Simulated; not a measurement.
TiN

```
Ti N
1.0
     4.24680    0.00000    0.00000
     0.00000    4.24680    0.00000
     0.00000    0.00000    4.24680
Ti N
4 4
Direct
  0.00000 0.00000 0.00000
  0.50000 0.50000 0.00000
  0.50000 0.00000 0.50000
  0.00000 0.50000 0.50000
  0.50000 0.00000 0.00000
  0.00000 0.50000 0.00000
  0.00000 0.00000 0.50000
  0.50000 0.50000 0.50000
```

Space group Fm-3m; a cell that goes back to a database of computed crystals (as listed there, or changed since), not necessarily the ambient phase; computed without spin polarisation.

All numbers below come from an electronic-structure code, DFT PBE, scalar-relativistic, plane waves, PAW.

**Predict the valence pseudo-density and electron localisation function between the atoms.**

Ti–N (2.12 Å): the density is about 0.5 e/Å³ at the midpoint; the ELF peaks at about 0.80 in the valence shell of N, 0.7 Å from its nucleus, and is about 0.20 at the midpoint (no localised pair shows between them).

**Metal or insulator at this level of theory?**

It has no gap at the Fermi level in this calculation; for some compounds with open d or f shells that is a failure of the functional, or of the magnetic order tried, and not a property.

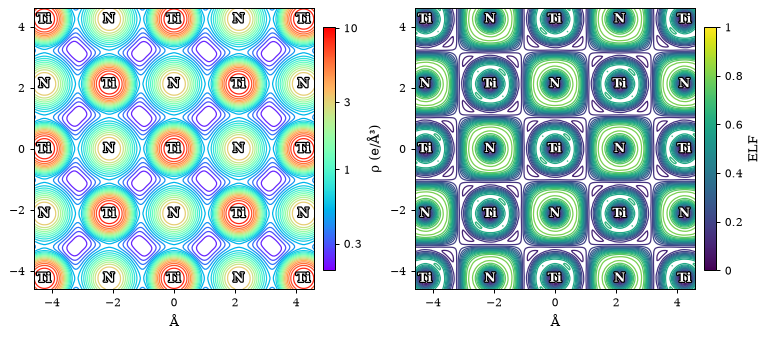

Computed valence pseudo-density and electron localisation function on the (001) plane of the conventional cell, in this order. 

A run of the PBE cell relaxation behind this (2 atoms in its input) needed 6.7 s of wall time on 4 threads of Intel Xeon Platinum 8259CL (Skylake/Cascade Lake), with a peak memory of 0.44 GiB. Launch command: `dft run input.yaml --threads 4 --pin off --max-ram 8192MiB --backend cpu --events-out ev --progress --plain --runs-dir out`. The host was shared, and the program was a development build.
